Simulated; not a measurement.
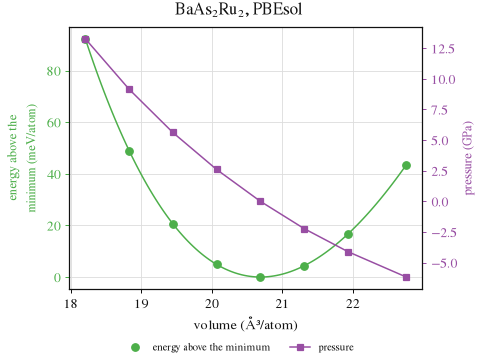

The plot gives the computed energy above the minimum and pressure against volume for BaAs₂Ru₂, space group I4/mmm (No. 139).

Cell as given: a = 6.703 Å, b = 6.703 Å, c = 6.703 Å, α = 144.00°, β = 144.00°, γ = 51.82°; 5 atoms.

How it was computed, with an electronic-structure code: third-order Birch-Murnaghan fit to density functional energies at scaled volumes of the given relaxed cell, shape and atoms relaxed at each volume (as far as symmetry leaves them free); energies count from the fitted minimum; plane waves with PAW datasets, Γ-centred k mesh. Level: PBEsol, no spin polarisation.

```json
{"setting": "wave cutoff", "value": "420 eV"}
{"setting": "k mesh", "value": "12×12×12"}
{"setting": "occupations", "value": "Gaussian"}
{"setting": "smearing width", "value": "0.1 eV"}
```

### What equilibrium volume and bulk modulus follow from the curve?

A third-order Birch–Murnaghan fit gives V0 = 20.69 Å³/atom, B0 = 79.5 GPa and B′ = 4.2.

### How does the pressure vary with volume?

It falls from 13.27 GPa at volume 18.209 Å³/atom to −6.18 GPa at 22.761 Å³/atom, and changes sign near 20.69 Å³/atom.

### Is there a gap?

No, the levels on the k mesh show a metal at every point.

Wall time of the runs with 5 atoms in the input, where recorded: PBEsol fixed-volume relaxation (7 runs), 43 to 73 s each; PBEsol cell relaxation, 2.5 min. They ran on 2 threads of various AMD EPYC, Arm Neoverse and Intel Xeon processors. This isn't a like-for-like benchmark. The hosts were shared with other jobs. The program was a development build.
